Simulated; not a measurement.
**Energy of W along an even scaling of the cell**

System: W (Pm-3n, 8 atoms in the cell).
Method: DFT r2SCAN, scalar-relativistic, plane waves, PAW, no spin polarisation.

The 5 runs differ only in the geometry, by an even scaling of the cell at fixed fractional positions. The structure derives from an entry of the Crystallography Open Database.

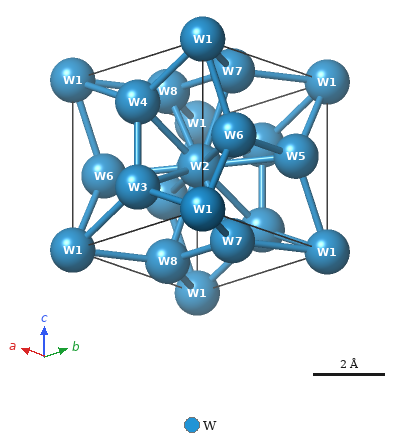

Figure 1. The structure of run 3 (ball-and-stick view of the cell of the calculation, seen at an oblique angle; atoms are numbered from 1 in the order of the input). An atom can appear more than once, as a periodic image.

## Input of run 3
```yaml
crystal:
  lattice:
    - [5.103065308, 0.0, 0.0]
    - [0.0, 5.103065308, 0.0]
    - [0.0, 0.0, 5.103065308]
  atoms:
    - { symbol: W, position: [0.0, 0.0, 0.0] }
    - { symbol: W, position: [0.5, 0.5, 0.5] }
    - { symbol: W, position: [0.0, 0.5, 0.25] }
    - { symbol: W, position: [0.0, 0.5, 0.75] }
    - { symbol: W, position: [0.25, 0.0, 0.5] }
    - { symbol: W, position: [0.75, 0.0, 0.5] }
    - { symbol: W, position: [0.5, 0.75, 0.0] }
    - { symbol: W, position: [0.5, 0.25, 0.0] }
basis:
  ecutwfc: 500
kpoints:
  mp_grid: { grid: [8, 8, 8] }
hamiltonian:
  xc: r2scan
scf:
  occupations: { method: gaussian, width: 0.1 }
output:
  forces: true
  stress: true
  eigenvalues: true
```

Command:
```bash
dft run input.yaml --threads 2 --pin off --max-ram 5120MiB --backend cpu --events-out ev --progress --plain --runs-dir out
```

Run 2 differs from it as follows:
```diff
-    - [5.103065308, 0.0, 0.0]
-    - [0.0, 5.103065308, 0.0]
-    - [0.0, 0.0, 5.103065308]
+    - [4.9498799874, 0.0, 0.0]
+    - [0.0, 4.9498799874, 0.0]
+    - [0.0, 0.0, 4.9498799874]
```

## Results, with one run withheld

| run | volume per atom (Å³) | free energy per atom, from the lowest run given (meV) | pressure (GPa) |
| --- | --- | --- | --- |
| 1 | 14.192 | 270.65 | 52.47 |
| 2 | 15.160 | ? | ? |
| 3 | 16.611 | 0.00 | −8.73 |
| 4 | 17.095 | 37.94 | −16.20 |
| 5 | 17.740 | 120.46 | −24.51 |

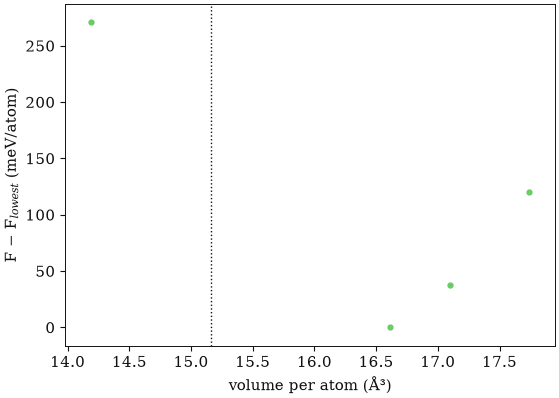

Figure 2. Free energy per atom of the runs given; the dotted line marks run 2.

Estimate the energy of run 2 from the others.

A quadratic polynomial in V^(−2/3) (the Birch–Murnaghan form), fitted to the 4 runs given, misses them by at most 0.13 meV per atom. With x = V^(−2/3) − 0.15548 Å⁻², it reads F = −11.173 − 3281.9 x + 1.4503e+06 x² (meV per atom). At run 2 it gives 50.99 meV per atom, and the run itself gives 49.93. The slope of the fit gives a pressure −dF/dV of 22.17 GPa there, and the run prints 22.18 GPa. The fit has its minimum at 16.135 Å³ per atom, where V d²F/dV² gives 314 GPa: the bulk modulus at this level, since symmetry fixes the shape and the positions.

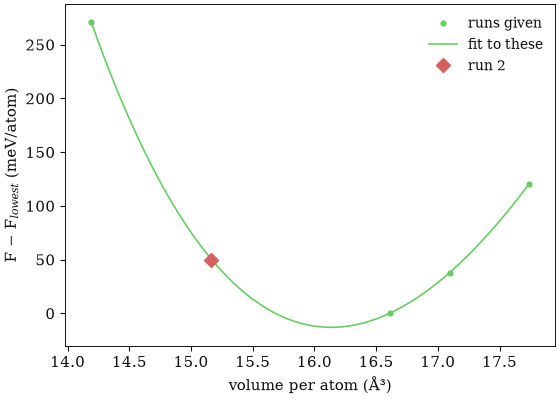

Figure 3. The fit and the withheld run.

## Output, shortened to warnings, some set-up lines, iterations and results (run 2)
```
Basis set: ecut = 500 eV, 3071 PW (Γ), exchange–correlation on 160×160×160 points (64 copies of the dense FFT grid, shifted against one another)
Symmetry: 48 space group operations
k-points: 35 of 512
Initial density: superposition of atomic densities (neutral atoms: chi_scale 0, normalization atom), corrected by the library's trained network
[...]
SCF iter   1: F=—  HF=-83176.827162 eV  |F-HF|=—  |Δ(HF+E_count)|=         —  Δρ=7.82e-3  dr2=3.38e-2  dr2_τ=4.79e-1  ethr=1.77e-3  ⟨swp⟩=4.6  Hψ=8858  notcnv=0
SCF iter   2: F=—  HF=-83177.010793 eV  |F-HF|=—  |Δ(HF+E_count)|=   1.84e-1  Δρ=5.13e-3  dr2=1.07e-2  dr2_τ=1.74e-3  ethr=3.02e-5  ⟨swp⟩=2.3  Hψ=4355  notcnv=0
SCF iter   3: F=—  HF=-83177.017852 eV  |F-HF|=—  |Δ(HF+E_count)|=   7.06e-3  Δρ=7.32e-4  dr2=5.47e-4  dr2_τ=3.94e-4  ethr=9.59e-6  ⟨swp⟩=2.0  Hψ=3062  notcnv=0
SCF iter   4: F=—  HF=-83177.018019 eV  |F-HF|=—  |Δ(HF+E_count)|=   1.68e-4  Δρ=2.14e-4  dr2=3.70e-5  dr2_τ=8.76e-6  ethr=4.89e-7  ⟨swp⟩=2.5  Hψ=3691  notcnv=0
SCF iter   5: F=—  HF=-83177.018018 eV  |F-HF|=—  |Δ(HF+E_count)|=   1.52e-6  Δρ=6.32e-5  dr2=3.67e-6  dr2_τ=1.20e-6  ethr=3.31e-8  ⟨swp⟩=2.0  Hψ=3097  notcnv=0
SCF iter   6: F=—  HF=-83177.018019 eV  |F-HF|=—  |Δ(HF+E_count)|=   1.51e-6  Δρ=1.54e-5  dr2=1.71e-7  dr2_τ=3.02e-8  ethr=3.28e-9  ⟨swp⟩=2.0  Hψ=3089  notcnv=0
SCF iter   7: F=-83177.018019 eV  HF=-83177.018019 eV  |F-HF|=2.10e-9  |Δ(HF+E_count)|=   7.01e-8  Δρ=3.06e-6  dr2=9.17e-9  dr2_τ=4.60e-10  ethr=8.93e-11  ⟨swp⟩=9.7  Hψ=9068  …
SCF 1 converged in 7 iterations: F = -83177.018019 eV  dr2 = 9.17e-9
SCF converged after 7 iterations
Free energy (F): -83177.018019 eV
Harris-Foulkes:  -83177.018019 eV  (|F-HF|=2.10e-9)
Internal energy: -83177.009137 eV  (E = F + TS)
E sigma→0 (E₀):  -83177.013578 eV
Entropy (-TS):   -0.008883 eV (-1.110 meV/atom)
Fermi energy:    23.414832 eV
--- Per-component energies (eV) ---
  E_band       = -642.224580
  E_kinetic    = 3630.533270
  E_local      = -4609.618852  (includes V_loc(G=0)·N_el)
  E_nonlocal   = 12.257722
  E_hartree    = 1688.095195
  E_xc         = -2000.941006
  E_vxc        = -2091.701801  (∫ρ·V_xc dr)
  E_paw        = -68747.773769  (= ΣΔE_a)
  E_vpaw       = -1067.995601  (= ΣTr[D̂ρ^β])
  E_aug_tail   = -0.000425  (compensation charges beyond the density's cutoff)
  E_vtau       = 108.108603  (kinetic-family band-sum trace: ∫τ·v_τ [+ j·A + Jᵃ·Aᵃ] dr)
  E_ewald      = -13144.857682
  E_core_change = -4.703590  (= ΣΔE_core)
  E_smearing   = -0.008883  (= −TS)
  E_closure    = 0.000000  (closes the sum)
  Σ components = -83177.018019   (vs F -83177.018019, Δ=0.00e0)
--- Forces (eV/Å), atoms counted from 1 ---
  atom   1  W      0.00000000     0.00000000     0.00000000
  atom   2  W      0.00000000    -0.00000000     0.00000000
  atom   3  W      0.00000000     0.00000000     0.00000000
  atom   4  W      0.00000000     0.00000000     0.00000000
  atom   5  W      0.00000000     0.00000000     0.00000000
  atom   6  W     -0.00000000    -0.00000000    -0.00000000
  atom   7  W     -0.00000000     0.00000000     0.00000000
  atom   8  W      0.00000000    -0.00000000     0.00000000
  max |Σ_I F_I| component: 4.51e-17 eV/Å
--- Stress (GPa, compression-positive) ---
       22.180356      -0.000000       0.000000
        0.000000      22.180356       0.000000
       -0.000000       0.000000      22.180356
  P = ⅓ Tr σ = 22.1804 GPa (221.804 kbar)
```

Notes: Spin–orbit coupling is left out, which matters for W.

Run times: 5 timed runs behind this (r2SCAN single point; inputs of 8 atoms) needed 7.9 to 9.2 s of wall time each (median 8.8 s), on 2 threads of Intel Xeon 6975P-C (Granite Rapids). The hosts were shared, so the times are rough. The program was a development build.
